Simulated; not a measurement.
**Two runs on CoSi**

System: CoSi (P2₁3, 8 atoms in the cell).
Method of the first run: DFT r2SCAN, scalar-relativistic, plane waves, PAW, spin-polarised.

The structure derives from an entry of the Crystallography Open Database. Text and figures count atoms from 1; the logs count them from 0 in places.

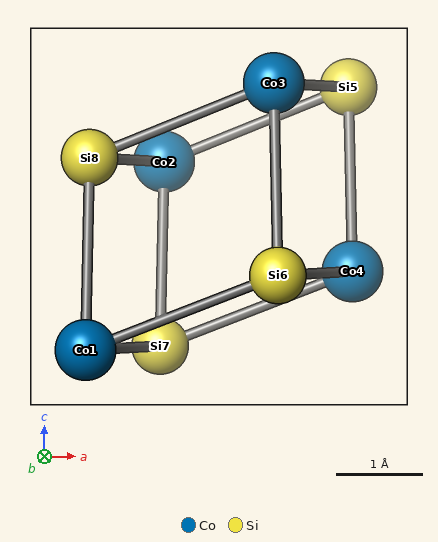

**Figure 1.** The input geometry (ball-and-stick view of the cell of the calculation, along the b axis; atoms are numbered from 1 in the order of the input). Near neighbours in the crystal (not all of them lie inside the picture): Co has 7 Si at 2.29 to 2.40 Å; Si has 7 Co at 2.29 to 2.40 Å.

### The input, the first run
```yaml
crystal:
  lattice:
    - [4.3835274804, 0.0, 0.0]
    - [0.0, 4.3835274804, 0.0]
    - [0.0, 0.0, 4.3835274804]
  atoms:
    - { symbol: Co, position: [0.1456680264, 0.1456680264, 0.1456680264], spin: 1.5 }
    - { symbol: Co, position: [0.3543319736, 0.8543319736, 0.6456680264], spin: 1.5 }
    - { symbol: Co, position: [0.6456680264, 0.3543319736, 0.8543319736], spin: 1.5 }
    - { symbol: Co, position: [0.8543319736, 0.6456680264, 0.3543319736], spin: -1.5 }
    - { symbol: Si, position: [0.8436088031, 0.8436088031, 0.8436088031] }
    - { symbol: Si, position: [0.6563911969, 0.1563911969, 0.3436088031] }
    - { symbol: Si, position: [0.3436088031, 0.6563911969, 0.1563911969] }
    - { symbol: Si, position: [0.1563911969, 0.3436088031, 0.6563911969] }
basis:
  ecutwfc: 500
  ecutrho_ratio: 4
kpoints:
  mp_grid: { grid: [8, 8, 8] }
hamiltonian:
  xc: r2scan
scf:
  occupations: { method: gaussian, width: 0.05 }
  lower_state_search: "off"
output:
  forces: true
  stress: true
  eigenvalues: true
  populations: true
magnetization:
  spin_polarized: true
```

Command:
```bash
dft run input.yaml --threads 8 --pin off --max-ram 22528MiB --backend cpu --events-out ev --progress --plain --runs-dir out
```

Hardware: 8 threads of Intel Xeon (Granite Rapids), 192 GiB of memory available, shared host.

### Output, shortened to warnings, some set-up lines, iterations and results (the first run)
```
WARN: the starting moments were not kept: the SCF closed with an absolute magnetisation of 9.1e-5 μB, where they sum to 6 μB in size (4 sites). That is at most 0.1 of that sum. Measured as dr2_m measures the in/out step, that magnetisation stands 7.8e-9 eV from none, at or under the dr2_threshold of 1.0e-7 eV: it is no larger than a step whose dr2_m would equal this threshold. The system may hold …
Basis set: ecut = 500 eV, 2103 PW (Γ), exchange–correlation on 128×128×128 points (64 copies of the dense FFT grid, shifted against one another)
Symmetry: 3 space group operations
k-points: 90 of 512 (time reversal used)
Initial density: superposition of atomic densities (chi_scale 0.1, normalization cell)
[...]
SCF iter   1: F=-23080.417981 eV  HF=-23086.118444 eV  |F-HF|=5.70e0  |Δ(HF+E_count)|=         —  Δρ=1.05e-1 (↑5.94e-2 ↓1.05e-1)  dr2=8.87e0  dr2_τ=2.99e-1  dr2_m=3.87e0  …
SCF iter   2: F=-23085.647379 eV  HF=-23085.995787 eV  |F-HF|=3.48e-1  |Δ(HF+E_count)|=   1.23e-1  Δρ=6.21e-2 (↑6.21e-2 ↓5.25e-2)  dr2=1.71e0  dr2_τ=8.89e-2  dr2_m=2.20e0  …
SCF iter   3: F=-23085.712781 eV  HF=-23086.089437 eV  |F-HF|=3.77e-1  |Δ(HF+E_count)|=   9.37e-2  Δρ=5.06e-2 (↑4.39e-2 ↓5.06e-2)  dr2=1.24e0  dr2_τ=6.03e-2  dr2_m=1.54e0  …
SCF iter   4: F=-23085.768385 eV  HF=-23086.012371 eV  |F-HF|=2.44e-1  |Δ(HF+E_count)|=   7.71e-2  Δρ=4.82e-2 (↑4.82e-2 ↓2.65e-2)  dr2=5.67e-1  dr2_τ=3.98e-2  dr2_m=1.01e0  …
SCF iter   5: F=-23086.151035 eV  HF=-23086.051276 eV  |F-HF|=9.98e-2  |Δ(HF+E_count)|=   3.89e-2  Δρ=3.26e-2 (↑3.26e-2 ↓2.63e-2)  dr2=6.52e-2  dr2_τ=2.81e-2  dr2_m=6.60e-1  …
[... 23 lines ...]
SCF iter  29: F=-23086.323008 eV  HF=-23086.323008 eV  |F-HF|=3.47e-8  |Δ(HF+E_count)|=   1.77e-7  Δρ=4.28e-6 (↑4.28e-6 ↓2.17e-6)  dr2=9.77e-9  dr2_τ=1.08e-10  dr2_m=6.16e-9  …
SCF iter  30: F=-23086.323008 eV  HF=-23086.323008 eV  |F-HF|=3.43e-8  |Δ(HF+E_count)|=   1.59e-8  Δρ=4.19e-6 (↑4.19e-6 ↓7.10e-7)  dr2=1.33e-8  dr2_τ=5.88e-11  dr2_m=3.63e-9  …
SCF iter  31: F=-23086.323008 eV  HF=-23086.323008 eV  |F-HF|=6.15e-10  |Δ(HF+E_count)|=   1.31e-7  Δρ=8.33e-7 (↑8.33e-7 ↓5.50e-7)  dr2=9.02e-10  dr2_τ=5.23e-12  …
SCF iter  32: F=-23086.323008 eV  HF=-23086.323008 eV  |F-HF|=7.17e-10  |Δ(HF+E_count)|=   1.16e-9  Δρ=4.41e-7 (↑2.75e-7 ↓4.41e-7)  dr2=1.27e-10  dr2_τ=1.44e-12  …
SCF 1 converged in 32 iterations: F = -23086.323008 eV  dr2 = 1.27e-10
this state was not tested for a lower state beside it, because the mixer in use, unlike msr1, does not test its closes by its own steps (another_mixer; see scf.mixing.algorithm and scf.lower_state_search)
SCF converged after 32 iterations
Magnetization: 0.0000 μB (42.0000 up, 42.0000 down)
Absolute magnetization: 0.0001 μB (∫|ρ↑−ρ↓|, with the PAW one-centre terms)
Spin contamination: 0.0000 ħ² per cell (⟨S²⟩ above its minimum at these occupations)
Per-site moments (μB) at R_I (Å): [(2.471321402604464e-6, 0.9460202114562282), (2.471321402455226e-6, 0.9460202114562277), (2.471321402285445e-6, 0.9460202114562277), (4.993808007929199e-5, 0.9460202114562277), (-2.3645364045521167e-6, 0.9460202114562282), (-2.364536404689846e-6, …
Free energy (F): -23086.323008 eV
Harris-Foulkes:  -23086.323008 eV  (|F-HF|=7.17e-10)
Internal energy: -23086.321216 eV  (E = F + TS)
E sigma→0 (E₀):  -23086.322112 eV
Entropy (-TS):   -0.001792 eV (-0.224 meV/atom)
Fermi energy:    17.249347 eV
--- Per-component energies (eV) ---
  E_band       = -994.470744
  E_kinetic    = 2021.292551
  E_local      = -14063.644792  (includes V_loc(G=0)·N_el)
  E_nonlocal   = 1928.701872
  E_hartree    = 6127.219108
  E_xc         = -851.380501
  E_vxc        = -1143.651391  (∫ρ·V_xc dr)
  E_paw        = -8183.456569  (= ΣΔE_a)
  E_vpaw       = -2060.993092  (= ΣTr[D̂ρ^β])
  E_aug_tail   = 0.000160  (compensation charges beyond the density's cutoff)
  E_vtau       = 69.386027  (kinetic-family band-sum trace: ∫τ·v_τ [+ j·A + Jᵃ·Aᵃ] dr)
  E_ewald      = -10063.566486
  E_core_change = -1.486557  (= ΣΔE_core)
  E_smearing   = -0.001792  (= −TS)
  E_closure    = 0.000000  (closes the sum)
  Σ components = -23086.323008   (vs F -23086.323008, Δ=0.00e0)
--- Forces (eV/Å), atoms counted from 1 ---
  atom   1  Co     0.00033894     0.00034102     0.00034424
  atom   2  Co    -0.00034102    -0.00034424     0.00033894
  atom   3  Co     0.00034424    -0.00033894    -0.00034102
  atom   4  Co    -0.00034161     0.00034161    -0.00034161
  atom   5  Si    -0.00014640    -0.00014755    -0.00014682
  atom   6  Si     0.00014755     0.00014682    -0.00014640
  atom   7  Si    -0.00014682     0.00014640     0.00014755
  atom   8  Si     0.00014489    -0.00014489     0.00014489
  max |Σ_I F_I| component: 2.36e-7 eV/Å
--- Stress (GPa, compression-positive) ---
       -0.098797       0.000001      -0.000001
        0.000001      -0.098797       0.000001
       -0.000001       0.000001      -0.098797
  P = ⅓ Tr σ = -0.0988 GPa (-0.988 kbar)
--- Löwdin populations: 8 sites ---
  site symbol       q [e]    m [muB]
     0     Co     16.6487     0.0000
[...]
```

For the second run the input was changed thus:
```diff
-    - { symbol: Co, position: [0.6456680264, 0.3543319736, 0.8543319736], spin: 1.5 }
+    - { symbol: Co, position: [0.6456680264, 0.3543319736, 0.8543319736], spin: -1.5 }
```

Predict how the results change.

The energy is the same within 0.01 meV per atom. The SCF takes 29 iterations against 32. The irreducible k-points go from 90 to 170. On the same kind of shared host the second run took about 1.5 times as long.

### Output, shortened to warnings, some set-up lines, iterations and results (the second run)
```
WARN: the starting moments were not kept: the SCF closed with an absolute magnetisation of 6.7e-5 μB, where they sum to 6 μB in size (4 sites). That is at most 0.1 of that sum. Measured as dr2_m measures the in/out step, that magnetisation stands 1.7e-9 eV from none, at or under the dr2_threshold of 1.0e-7 eV: it is no larger than a step whose dr2_m would equal this threshold. The system may hold …
Basis set: ecut = 500 eV, 2103 PW (Γ), exchange–correlation on 128×128×128 points (64 copies of the dense FFT grid, shifted against one another)
Symmetry: 2 space group operations
k-points: 170 of 512 (time reversal used)
Initial density: superposition of atomic densities (chi_scale 0.1, normalization cell)
[...]
SCF iter   1: F=-23080.720724 eV  HF=-23086.263955 eV  |F-HF|=5.54e0  |Δ(HF+E_count)|=         —  Δρ=7.79e-2 (↑7.79e-2 ↓7.79e-2)  dr2=8.53e0  dr2_τ=2.79e-1  dr2_m=3.03e0  …
SCF iter   2: F=-23085.694111 eV  HF=-23086.113532 eV  |F-HF|=4.19e-1  |Δ(HF+E_count)|=   1.50e-1  Δρ=4.99e-2 (↑4.99e-2 ↓4.99e-2)  dr2=1.68e0  dr2_τ=7.02e-2  dr2_m=1.59e0  …
SCF iter   3: F=-23085.772544 eV  HF=-23086.156692 eV  |F-HF|=3.84e-1  |Δ(HF+E_count)|=   4.32e-2  Δρ=4.11e-2 (↑4.11e-2 ↓4.11e-2)  dr2=1.17e0  dr2_τ=4.46e-2  dr2_m=1.12e0  …
SCF iter   4: F=-23086.091335 eV  HF=-23085.989543 eV  |F-HF|=1.02e-1  |Δ(HF+E_count)|=   1.67e-1  Δρ=2.86e-2 (↑2.86e-2 ↓2.86e-2)  dr2=1.05e-1  dr2_τ=2.77e-2  dr2_m=6.02e-1  …
SCF iter   5: F=-23086.160578 eV  HF=-23086.074023 eV  |F-HF|=8.66e-2  |Δ(HF+E_count)|=   8.45e-2  Δρ=2.48e-2 (↑2.48e-2 ↓2.48e-2)  dr2=2.76e-2  dr2_τ=1.73e-2  dr2_m=4.67e-1  …
[... 20 lines ...]
SCF iter  26: F=-23086.323008 eV  HF=-23086.323008 eV  |F-HF|=3.28e-9  |Δ(HF+E_count)|=   1.66e-8  Δρ=1.66e-6 (↑1.51e-6 ↓1.66e-6)  dr2=1.56e-9  dr2_τ=4.81e-11  dr2_m=1.11e-9  …
SCF iter  27: F=-23086.323008 eV  HF=-23086.323008 eV  |F-HF|=1.35e-9  |Δ(HF+E_count)|=   4.27e-9  Δρ=1.25e-6 (↑1.25e-6 ↓1.06e-6)  dr2=9.48e-10  dr2_τ=2.78e-11  …
SCF iter  28: F=-23086.323008 eV  HF=-23086.323008 eV  |F-HF|=6.91e-10  |Δ(HF+E_count)|=   2.55e-9  Δρ=7.45e-7 (↑7.11e-7 ↓7.45e-7)  dr2=2.03e-10  dr2_τ=1.34e-11  …
SCF iter  29: F=-23086.323008 eV  HF=-23086.323008 eV  |F-HF|=1.09e-10  |Δ(HF+E_count)|=   1.67e-9  Δρ=3.54e-7 (↑3.54e-7 ↓3.52e-7)  dr2=1.21e-10  dr2_τ=1.51e-12  …
SCF 1 converged in 29 iterations: F = -23086.323008 eV  dr2 = 1.21e-10
this state was not tested for a lower state beside it, because the mixer in use, unlike msr1, does not test its closes by its own steps (another_mixer; see scf.mixing.algorithm and scf.lower_state_search)
SCF converged after 29 iterations
Magnetization: -0.0000 μB (42.0000 up, 42.0000 down)
Absolute magnetization: 0.0001 μB (∫|ρ↑−ρ↓|, with the PAW one-centre terms)
Spin contamination: 0.0000 ħ² per cell (⟨S²⟩ above its minimum at these occupations)
Per-site moments (μB) at R_I (Å): [(1.1795330521106639e-5, 0.9460202114562282), (1.1795330521231684e-5, 0.9460202114562277), (-1.1846554594633407e-5, 0.9460202114562277), (-1.1846554594755107e-5, 0.9460202114562277), (2.2592611728204317e-8, 0.9460202114562282), (2.2592611292802085e-8, …
Free energy (F): -23086.323008 eV
Harris-Foulkes:  -23086.323008 eV  (|F-HF|=1.09e-10)
Internal energy: -23086.321216 eV  (E = F + TS)
E sigma→0 (E₀):  -23086.322112 eV
Entropy (-TS):   -0.001792 eV (-0.224 meV/atom)
Fermi energy:    17.249346 eV
--- Per-component energies (eV) ---
  E_band       = -994.470811
  E_kinetic    = 2021.292563
  E_local      = -14063.645442  (includes V_loc(G=0)·N_el)
  E_nonlocal   = 1928.701975
  E_hartree    = 6127.219673
  E_xc         = -851.380487
  E_vxc        = -1143.651375  (∫ρ·V_xc dr)
  E_paw        = -8183.456615  (= ΣΔE_a)
  E_vpaw       = -2060.992441  (= ΣTr[D̂ρ^β])
  E_aug_tail   = 0.000160  (compensation charges beyond the density's cutoff)
  E_vtau       = 69.386028  (kinetic-family band-sum trace: ∫τ·v_τ [+ j·A + Jᵃ·Aᵃ] dr)
  E_ewald      = -10063.566486
  E_core_change = -1.486557  (= ΣΔE_core)
  E_smearing   = -0.001792  (= −TS)
  E_closure    = 0.000000  (closes the sum)
  Σ components = -23086.323008   (vs F -23086.323008, Δ=0.00e0)
--- Forces (eV/Å), atoms counted from 1 ---
  atom   1  Co     0.00034125     0.00034079     0.00034089
  atom   2  Co    -0.00034125    -0.00034079     0.00034089
  atom   3  Co     0.00034124    -0.00034079    -0.00034090
  atom   4  Co    -0.00034124     0.00034079    -0.00034090
  atom   5  Si    -0.00014660    -0.00014661    -0.00014654
  atom   6  Si     0.00014660     0.00014661    -0.00014654
  atom   7  Si    -0.00014664     0.00014668     0.00014656
  atom   8  Si     0.00014664    -0.00014668     0.00014656
  max |Σ_I F_I| component: 9.38e-9 eV/Å
--- Stress (GPa, compression-positive) ---
       -0.098757      -0.000000       0.000000
       -0.000000      -0.098760       0.000000
        0.000000       0.000000      -0.098759
  P = ⅓ Tr σ = -0.0988 GPa (-0.988 kbar)
--- Löwdin populations: 8 sites ---
  site symbol       q [e]    m [muB]
[...]
```

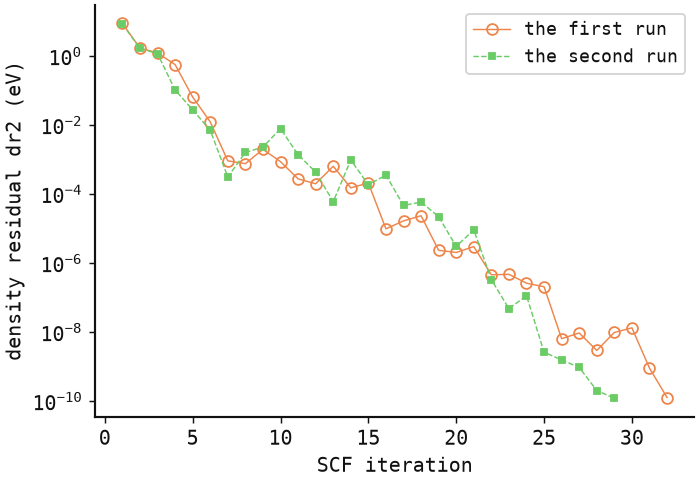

**Figure 2.** Convergence of the two runs: density residual dr2 against the SCF iteration. The first run takes 32 iterations in all, and the second run takes 29.

### The two runs side by side

| quantity | the first run | the second run |
| --- | --- | --- |
| outcome | converged | converged |
| free energy per atom (eV) | −2885.7904 | −2885.7904 |
| gap on the mesh (eV) | 0.00 | 0.00 |
| net moment of the cell (μB) | 0.00 | 0.00 |
| absolute moment of the cell (μB) | 0.00 | 0.00 |
| pressure (GPa) | −0.10 | −0.10 |
| largest force (eV/Å) | 0.001 | 0.001 |
| SCF iterations | 32 | 29 |
| irreducible k-points | 90 | 170 |
| plane waves at Γ | 2103 | 2103 |
| wall time (shared host) | 62 s | 92 s |

For both runs: Warnings: starting moments were lost or changed; no lower state was ruled out.
